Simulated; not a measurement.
# Geometry relaxation of Ta (part 1 of 2)

- system: Ta (slab, 5 atoms in the cell)
- method: DFT PBEsol, scalar-relativistic, plane waves, PAW, no spin polarisation

The structure derives from an entry of the Crystallography Open Database. The input holds or restrains some coordinates. It belongs to a series of runs on one base structure; here: clean slab, lower half held.

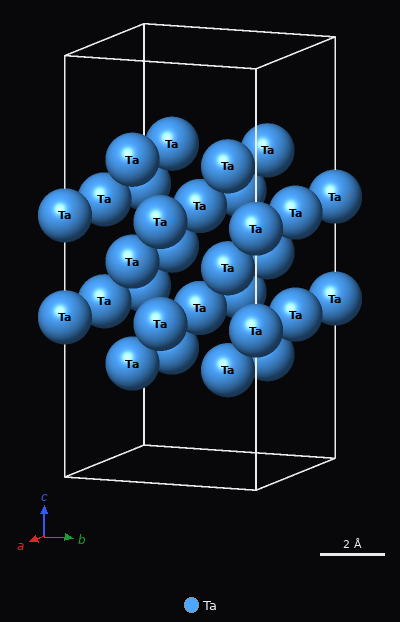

Figure 1. The input geometry (spheres-only view of the 2 × 2 repeat of the cell, with the vacuum cut short, seen slightly off an axis). An atom can appear more than once, as a periodic image.

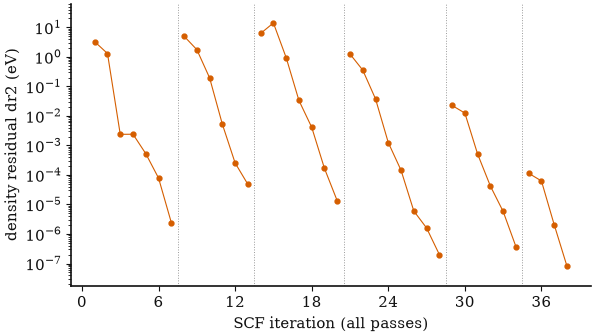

Figure 2. Convergence of the self-consistent field: density residual dr2 against the SCF iteration. The dotted lines part the SCF passes of the relaxation: geometry steps, rejected trials and re-solves on a re-selected basis. The 6 passes take 4 to 8 iterations each, 38 in all.

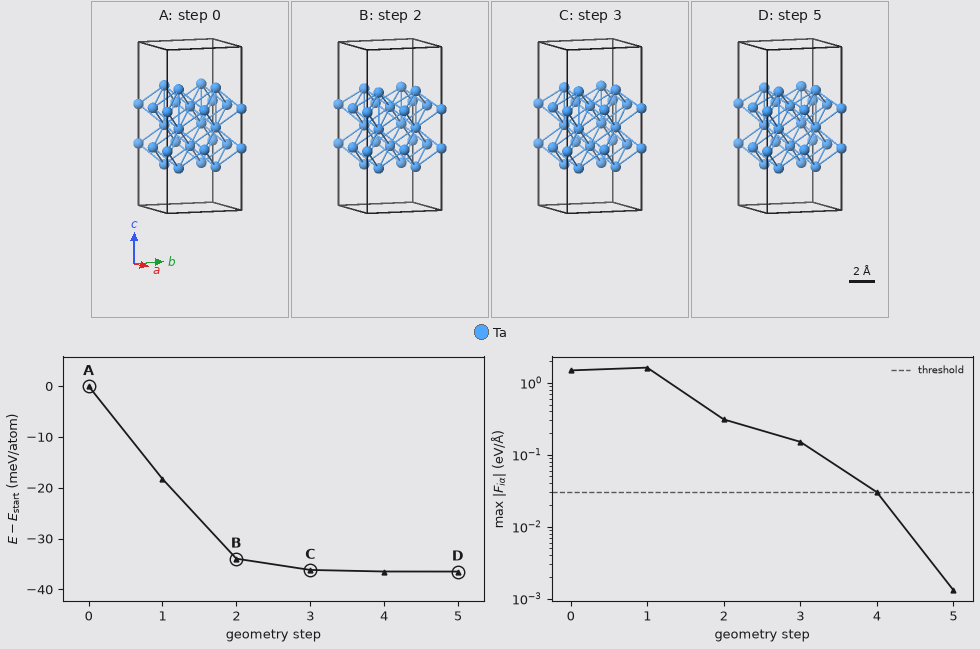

Figure 3. Frames of the restrained relaxation (ball-and-stick view of the 2 × 2 repeat of the cell, with the vacuum cut short, seen slightly off an axis) above the curves, on which the letters mark them (the first geometry is step 0 here and step 1 in the log).

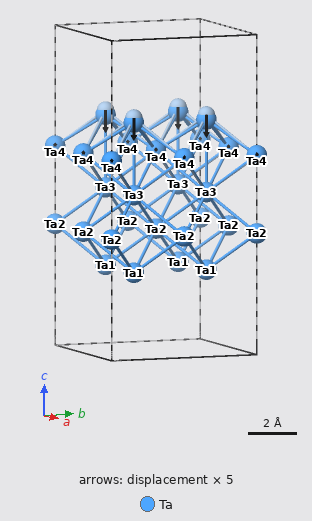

Figure 4. Start (faint) and end (solid) with the displacements as black arrows, magnified 5 times (ball-and-stick view of the 2 × 2 repeat of the cell, with the vacuum cut short, seen slightly off an axis). After 5 geometry steps the energy has fallen by 36.5 meV per atom. Largest force component left free by the constraints: 1.5 eV/Å at the start, 0.0013 eV/Å at the end. The largest move is that of Ta5, 0.20 Å. The cell stays as it was. Among the contacts that change: Ta3–Ta5 3.281 → 3.077 Å, Ta4–Ta5 2.841 → 2.715 Å, Ta3–Ta4 2.841 → 2.856 Å. Among the angles that change: Ta4–Ta5–Ta4 109.5° → 117.4°, Ta3–Ta5–Ta4 54.7° → 58.7°, Ta4–Ta5–Ta4 70.5° → 74.3°. (Atoms are counted from 1 in the order of the input.)

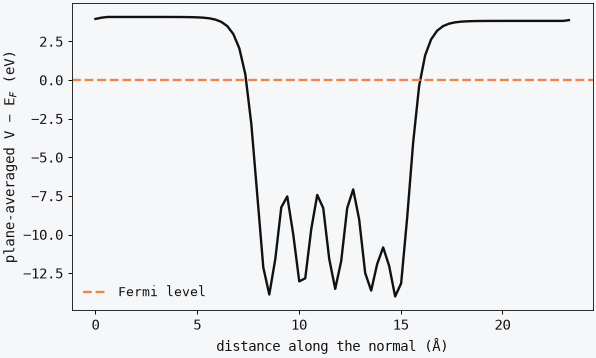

Figure 5. Plane average of the electrostatic potential energy of an electron across the cell, from the Fermi level. The vacuum level lies 3.83 eV above the Fermi level on the upper side and 4.08 eV on the lower.

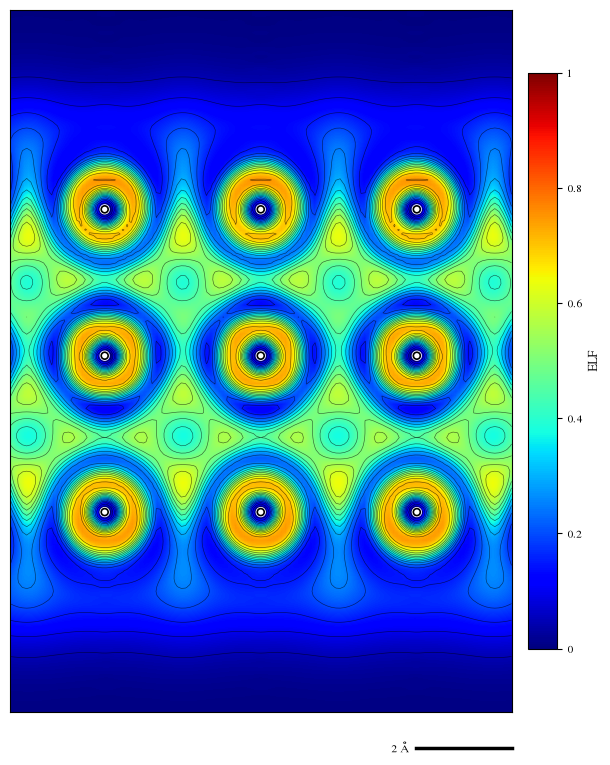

Figure 6. ELF on the (100) plane of the calculation cell, a cut from vacuum to vacuum. Circles mark the nuclei in the plane (Ta). Atoms in the plane: Ta. Ta–Ta (3.08 Å): the ELF is about 0.40 at the midpoint (nearly free electrons, as in a simple metal). The strong features right at Ta lie inside the PAW spheres (semicore, d or f shells) and say nothing about bonding. In a PAW calculation such maps are meaningful between the atoms, not at the nuclei.

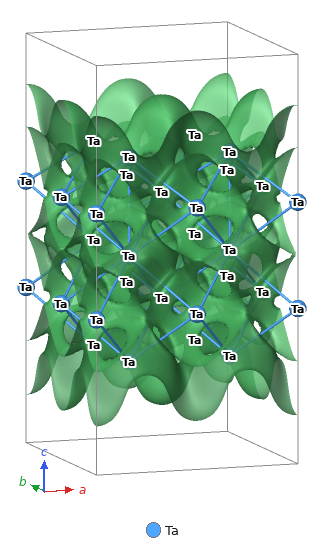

Figure 7. Isosurface of the ELF at 0.4 (green), seen slightly off an axis. Core shells and regions of very low density are left out. Sticks mark near contacts. Values along some short contacts: Ta–Ta (2.71 Å): the ELF is about 0.30 at the midpoint; no shared electron pair. Ta–Ta (2.84 Å): the ELF is about 0.30 at the midpoint; no shared electron pair.

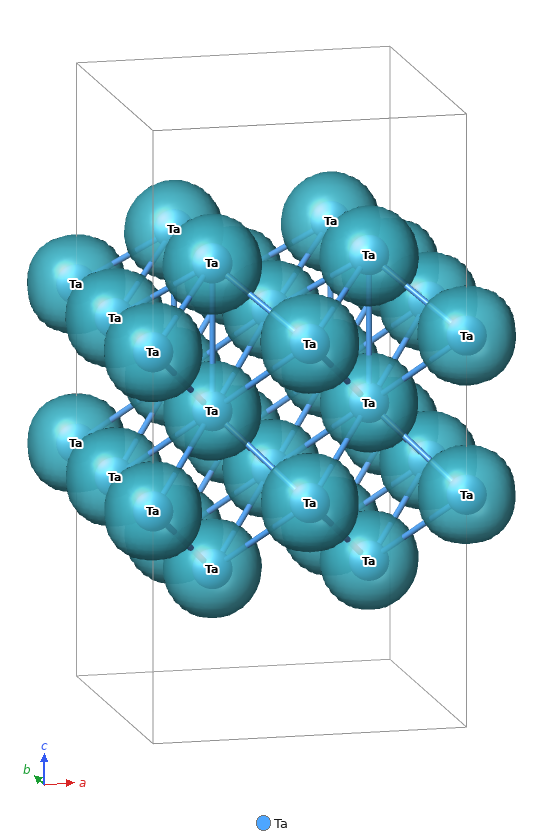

Figure 8. Isosurface of the valence electron density at 0.6 e/Å³ (cyan), seen slightly off an axis. Sticks mark near contacts. At this value the density breaks into separate islands; it holds about 70 % of the electrons treated as valence (semicore included). It is pinched off along the Ta–Ta (2.71 Å), Ta–Ta (2.84 Å) and Ta–Ta (3.08 Å) contacts. On the grid the lowest density along these lines, outside the cores, is 0.38 e/Å³ (Ta–Ta, 2.71 Å), 0.32 e/Å³ (Ta–Ta, 2.84 Å) and 0.29 e/Å³ (Ta–Ta, 3.08 Å).

The input and output of the run follow.

Input:
```yaml
crystal:
  lattice:
    - [3.2805195245, 0.0, 0.0]
    - [0.0, 3.2805195245, 0.0]
    - [0.0, 0.0, 23.5610390491]
  atoms:
    - { symbol: Ta, position: [0.5, 0.5, 0.3607650742] }
    - { symbol: Ta, position: [0.0, 0.0, 0.4303825371] }
    - { symbol: Ta, position: [0.5, 0.5, 0.5] }
    - { symbol: Ta, position: [0.0, 0.0, 0.5696174629] }
    - { symbol: Ta, position: [0.5, 0.5, 0.6392349258] }
basis:
  ecutwfc: 420
kpoints:
  mp_grid: { grid: [9, 9, 1] }
hamiltonian:
  xc: pbesol
scf:
  occupations: { method: gaussian, width: 0.1 }
output:
  forces: true
  eigenvalues: true
  write_density: true
  write_potential: true
  elf: true
  volumetric_format: npy
relax:
  adjacent_minimum: "off"
  f_tol: 0.03
  max_steps: 70
  constraints: [{ sites: [0, 1] }]
efield:
  axis: 3
  dipole_correction: true
  ramp_width: 0.04
```

Command:
```bash
dft run input.yaml --threads 2 --pin off --max-ram 5120MiB --backend cpu --events-out ev --progress --plain --runs-dir out
```

Output:
```
Engine: dft, x86_64-unknown-linux-gnu
Pseudopotentials: kind: paw
Pseudopotential: Ta, paw, valence charge 13, recommended cutoff 420 eV (normal), Ta.paw
Functional definition: PBEsol
  exchange = pbesol_x
  correlation = pbesol_c
Crystal: 5 atoms, lattice volume = 253.559 Å³
Basis set: ecut = 420 eV, 4999 PW (Γ), exchange–correlation on 48×48×320 points (8 copies of the dense FFT grid, shifted against one another)
Bands: 39, of which v1, the nominal top of the filled ones, is band 33 counted from 1 (32 counted from 0)
Symmetry: 8 space group operations
k-points: 15 of 81
Non-local potential: Ta, projectors of the file, l = 0: 3, l = 1: 2, l = 2: 2, l = 3: 1
PAW form: soft (Blöchl's): semilocal exchange-correlation on the pseudo side does not see the compensation charge
PAW frozen core: Ta, regenerated for the run's functional, and the local potential with it (the file was generated under x = pbe(κ = 0.804, μ = 0.2195149727645171), c = pbe(β = 0.06672455060314922))
PAW one-centre angular grid: Ta, 590 points (default); XC on 64 Gauss nodes
Initial density: superposition of atomic densities (neutral atoms: chi_scale 0, normalization atom), corrected by the library's trained network
Initial wavefunctions: pseudopotential atomic-orbital guess
Functional: x = pbesol(κ = 0.804, μ = 0.12345679012345678), c = pbesol(β = 0.046)
SCF iter   1: F=—  HF=-49028.541437 eV  |F-HF|=—  |Δ(HF+E_count)|=         —  Δρ=9.08e-3  dr2=3.27e0  ethr=1.77e-3  p=0.000 e·Å  D=2.13e-13 V/Å  ΔV_dip=-0.00 eV  dr2_dipole=5.56e-6  V_vac-E_F(+/−)=4.25/4.25 eV  ⟨swp⟩=7.9  Hψ=2803  notcnv=0
efield: sawtooth ramp at fractional position 0.9800 (placed from the atoms, in the widest stretch of the axis that holds none; the zero of the levels goes with the place), width 0.0400; the density the first Hamiltonian is built on has a dipole p = 0.000 e·Å; the dipole correction subtracts the counter field D = 2.13e-13 V/Å, which shifts the + side's vacuum level by -0.00 eV against the − side's; the planar-averaged density in the ramp window peaks in size at 3.5e-5 e/Å³
preconditioner: auto → LDOS  [metal: Δε(μ)=0.032 eV  Ē_g=3.431 eV  σ=0.100 eV  W_gap=0.18  n_scr=44 (ndim 8)  ℏωp=11.7 eV  f_vac=0.549  D(μ)=4.89/eV (n_scr^D=14)  β→1.0]
SCF iter   2: F=—  HF=-49028.459089 eV  |F-HF|=—  |Δ(HF+E_count)|=   8.23e-2  Δρ=6.08e-3  dr2=1.30e0  ethr=1.77e-3  p=0.000 e·Å  D=2.36e-4 V/Å  ΔV_dip=-0.01 eV  dr2_dipole=4.41e-5  V_vac-E_F(+/−)=3.96/3.97 eV  ⟨swp⟩=3.5  Hψ=907  notcnv=0  defer=13
SCF iter   3: F=—  HF=-49028.407859 eV  |F-HF|=—  |Δ(HF+E_count)|=   5.12e-2  Δρ=8.70e-4  dr2=2.38e-3  ethr=1.77e-3  p=0.000 e·Å  D=4.36e-8 V/Å  ΔV_dip=-0.00 eV  dr2_dipole=6.86e-8  V_vac-E_F(+/−)=4.03/4.03 eV  ⟨swp⟩=1.5  Hψ=613  notcnv=0  defer=13
SCF iter   4: F=—  HF=-49028.410341 eV  |F-HF|=—  |Δ(HF+E_count)|=   2.48e-3  Δρ=3.87e-4  dr2=2.40e-3  ethr=3.67e-6  p=0.000 e·Å  D=8.41e-6 V/Å  ΔV_dip=-0.00 eV  dr2_dipole=1.57e-7  V_vac-E_F(+/−)=4.05/4.05 eV  ⟨swp⟩=3.8  Hψ=1239  notcnv=0  defer=14
SCF iter   5: F=—  HF=-49028.410396 eV  |F-HF|=—  |Δ(HF+E_count)|=   5.47e-5  Δρ=1.38e-4  dr2=5.27e-4  ethr=3.67e-6  p=-0.000 e·Å  D=-1.98e-6 V/Å  ΔV_dip=0.00 eV  dr2_dipole=1.53e-8  V_vac-E_F(+/−)=4.05/4.05 eV  ⟨swp⟩=2.1  Hψ=683  notcnv=0  defer=14
SCF iter   6: F=—  HF=-49028.410381 eV  |F-HF|=—  |Δ(HF+E_count)|=   1.49e-5  Δρ=5.46e-5  dr2=7.86e-5  ethr=8.10e-7  p=0.000 e·Å  D=1.09e-6 V/Å  ΔV_dip=-0.00 eV  dr2_dipole=5.10e-9  V_vac-E_F(+/−)=4.06/4.06 eV  ⟨swp⟩=1.5  Hψ=582  notcnv=0  defer=14
SCF iter   7: F=-49028.410376 eV  HF=-49028.410378 eV  |F-HF|=1.81e-6  |Δ(HF+E_count)|=   3.10e-6  Δρ=9.74e-6  dr2=2.45e-6  ethr=3.46e-8  p=-0.000 e·Å  D=-7.08e-7 V/Å  ΔV_dip=0.00 eV  dr2_dipole=5.35e-10  V_vac-E_F(+/−)=4.06/4.06 eV  ⟨swp⟩=22.2  Hψ=6048  notcnv=0
SCF 1 converged in 7 iterations: F = -49028.410376 eV  dr2 = 2.45e-6
  Residual-converged pass: ⟨swp⟩=1.3  Hψ=649  notcnv=0  max |occ|·‖R‖ = 7.0e-9 eV (tolerance 1.0e-8 eV)  dr2=2.45e-6  dr2_onsite=4.10e-9  max |Δocc| = 1.8e-10
  greatest PAW one-centre occupation: 1.000 electrons in one spin orbital (limit 2), on the Ta atom at site 1 (counted from 0), in its partial waves of l = 0
relax step   1: F+E_penalty+E_count = -49028.41037596 eV  Δ(F+E_penalty+E_count) = +0.000e0 eV  max|allowed force component| = 1.490e0 eV/Å  Δτ_max = 0.0000 Å  (7 SCF iters, dr2 threshold 2.25e-5 eV, accepted)
Initial density: handed on by an earlier stage of this run
Initial wavefunctions: those handed on with the density
SCF iter   1: F=—  HF=-49028.819470 eV  |F-HF|=—  |Δ(HF+E_count)|=         —  Δρ=1.57e-2  dr2=5.03e0  ethr=3.10e-3  p=-0.000 e·Å  D=-1.42e-6 V/Å  ΔV_dip=0.00 eV  dr2_dipole=8.42e-1  V_vac-E_F(+/−)=4.19/4.19 eV  ⟨swp⟩=6.7  Hψ=1714  notcnv=0  defer=6
efield: sawtooth ramp at fractional position 0.9800 (handed on by an earlier solve), width 0.0400; the density the first Hamiltonian is built on has a dipole p = -0.000 e·Å; the dipole correction subtracts the counter field D = -1.42e-6 V/Å, which shifts the + side's vacuum level by +0.00 eV against the − side's; the planar-averaged density in the ramp window peaks in size at 5.7e-6 e/Å³
preconditioner: auto → LDOS  [metal: Δε(μ)=0.044 eV  Ē_g=3.496 eV  σ=0.100 eV  W_gap=0.24  n_scr=44 (ndim 8)  ℏωp=11.7 eV  f_vac=0.557  D(μ)=4.26/eV (n_scr^D=12)  β→1.0]
SCF iter   2: F=—  HF=-49028.657532 eV  |F-HF|=—  |Δ(HF+E_count)|=   1.62e-1  Δρ=1.11e-2  dr2=1.76e0  ethr=3.10e-3  p=0.020 e·Å  D=1.46e-2 V/Å  ΔV_dip=-0.34 eV  dr2_dipole=9.14e-4  V_vac-E_F(+/−)=3.79/4.13 eV  ⟨swp⟩=3.2  Hψ=1042  notcnv=0  defer=21
SCF iter   3: F=—  HF=-49028.515525 eV  |F-HF|=—  |Δ(HF+E_count)|=   1.42e-1  Δρ=3.10e-3  dr2=1.95e-1  ethr=2.70e-3  p=0.016 e·Å  D=1.13e-2 V/Å  ΔV_dip=-0.27 eV  dr2_dipole=2.20e-2  V_vac-E_F(+/−)=3.87/4.14 eV  ⟨swp⟩=2.9  Hψ=828  notcnv=1  defer=20
SCF iter   4: F=—  HF=-49028.502357 eV  |F-HF|=—  |Δ(HF+E_count)|=   1.32e-2  Δρ=5.21e-4  dr2=5.23e-3  ethr=3.01e-4  p=0.016 e·Å  D=1.17e-2 V/Å  ΔV_dip=-0.28 eV  dr2_dipole=1.46e-6  V_vac-E_F(+/−)=3.84/4.11 eV  ⟨swp⟩=2.1  Hψ=865  notcnv=0  defer=15
SCF iter   5: F=—  HF=-49028.501676 eV  |F-HF|=—  |Δ(HF+E_count)|=   6.81e-4  Δρ=1.51e-4  dr2=2.55e-4  ethr=8.05e-6  p=0.019 e·Å  D=1.33e-2 V/Å  ΔV_dip=-0.31 eV  dr2_dipole=1.78e-5  V_vac-E_F(+/−)=3.80/4.11 eV  ⟨swp⟩=2.1  Hψ=797  notcnv=0  defer=15
SCF iter   6: F=-49028.501638 eV  HF=-49028.501672 eV  |F-HF|=3.34e-5  |Δ(HF+E_count)|=   3.69e-6  Δρ=5.92e-5  dr2=4.81e-5  ethr=1.54e-7  p=0.020 e·Å  D=1.42e-2 V/Å  ΔV_dip=-0.33 eV  dr2_dipole=1.05e-5  V_vac-E_F(+/−)=3.77/4.10 eV  ⟨swp⟩=22.6  Hψ=6719  notcnv=0
SCF 2 converged in 6 iterations: F = -49028.501638 eV  dr2 = 4.81e-5
  greatest PAW one-centre occupation: 1.000 electrons in one spin orbital (limit 2), on the Ta atom at site 3 (counted from 0), in its partial waves of l = 0
relax step   2: F+E_penalty+E_count = -49028.50163848 eV  Δ(F+E_penalty+E_count) = -9.126e-2 eV  max|allowed force component| = 1.628e0 eV/Å  Δτ_max = 0.1964 Å  (6 SCF iters, dr2 threshold 1.00e-4 eV, accepted)
SCF iter   1: F=—  HF=-49028.840104 eV  |F-HF|=—  |Δ(HF+E_count)|=         —  Δρ=1.39e-2  dr2=6.23e0  ethr=3.10e-3  p=0.020 e·Å  D=1.42e-2 V/Å  ΔV_dip=-0.33 eV  dr2_dipole=1.24e0  V_vac-E_F(+/−)=3.74/4.08 eV  ⟨swp⟩=6.0  Hψ=1540  notcnv=0  defer=12
efield: sawtooth ramp at fractional position 0.9800 (handed on by an earlier solve), width 0.0400; the density the first Hamiltonian is built on has a dipole p = 0.020 e·Å; the dipole correction subtracts the counter field D = 1.42e-2 V/Å, which shifts the + side's vacuum level by -0.33 eV against the − side's; the planar-averaged density in the ramp window peaks in size at 4.0e-6 e/Å³
preconditioner: auto → LDOS  [metal: Δε(μ)=0.089 eV  Ē_g=3.566 eV  σ=0.100 eV  W_gap=0.42  n_scr=44 (ndim 8)  ℏωp=11.7 eV  f_vac=0.562  D(μ)=3.18/eV (n_scr^D=10)  β→1.0]
SCF iter   2: F=—  HF=-49029.080168 eV  |F-HF|=—  |Δ(HF+E_count)|=   2.40e-1  Δρ=1.96e-2  dr2=1.41e1  ethr=3.10e-3  p=0.052 e·Å  D=3.73e-2 V/Å  ΔV_dip=-0.88 eV  dr2_dipole=2.56e0  V_vac-E_F(+/−)=3.29/4.17 eV  ⟨swp⟩=3.6  Hψ=1061  notcnv=0  defer=16
SCF iter   3: F=—  HF=-49028.621205 eV  |F-HF|=—  |Δ(HF+E_count)|=   4.59e-1  Δρ=5.06e-3  dr2=9.40e-1  ethr=3.10e-3  p=0.036 e·Å  D=2.53e-2 V/Å  ΔV_dip=-0.60 eV  dr2_dipole=1.67e-1  V_vac-E_F(+/−)=3.53/4.12 eV  ⟨swp⟩=2.7  Hψ=900  notcnv=0  defer=17
SCF iter   4: F=—  HF=-49028.585000 eV  |F-HF|=—  |Δ(HF+E_count)|=   3.62e-2  Δρ=1.18e-3  dr2=3.34e-2  ethr=1.45e-3  p=0.021 e·Å  D=1.47e-2 V/Å  ΔV_dip=-0.35 eV  dr2_dipole=8.65e-3  V_vac-E_F(+/−)=3.76/4.11 eV  ⟨swp⟩=1.7  Hψ=692  notcnv=0  defer=15
SCF iter   5: F=—  HF=-49028.580224 eV  |F-HF|=—  |Δ(HF+E_count)|=   4.78e-3  Δρ=4.31e-4  dr2=4.13e-3  ethr=5.14e-5  p=0.018 e·Å  D=1.27e-2 V/Å  ΔV_dip=-0.30 eV  dr2_dipole=1.09e-3  V_vac-E_F(+/−)=3.80/4.10 eV  ⟨swp⟩=2.1  Hψ=786  notcnv=0  defer=14
SCF iter   6: F=—  HF=-49028.580103 eV  |F-HF|=—  |Δ(HF+E_count)|=   1.21e-4  Δρ=1.15e-4  dr2=1.67e-4  ethr=6.35e-6  p=0.016 e·Å  D=1.16e-2 V/Å  ΔV_dip=-0.27 eV  dr2_dipole=2.51e-7  V_vac-E_F(+/−)=3.82/4.09 eV  ⟨swp⟩=1.8  Hψ=661  notcnv=0  defer=14
SCF iter   7: F=-49028.580081 eV  HF=-49028.580089 eV  |F-HF|=8.55e-6  |Δ(HF+E_count)|=   1.32e-5  Δρ=3.21e-5  dr2=1.33e-5  ethr=1.54e-7  p=0.015 e·Å  D=1.10e-2 V/Å  ΔV_dip=-0.26 eV  dr2_dipole=3.53e-8  V_vac-E_F(+/−)=3.83/4.09 eV  ⟨swp⟩=21.6  Hψ=6756  notcnv=0
SCF 3 converged in 7 iterations: F = -49028.580081 eV  dr2 = 1.33e-5
relax step   3: F+E_penalty+E_count = -49028.58008078 eV  Δ(F+E_penalty+E_count) = -7.844e-2 eV  max|allowed force component| = 3.104e-1 eV/Å  Δτ_max = 0.1867 Å  (7 SCF iters, dr2 threshold 1.00e-4 eV, accepted)
iter 1 solved again at ethr=1.80e-3 eV; its pass at ethr=3.10e-3 eV (dr2=1.17e0 eV) is discarded
```
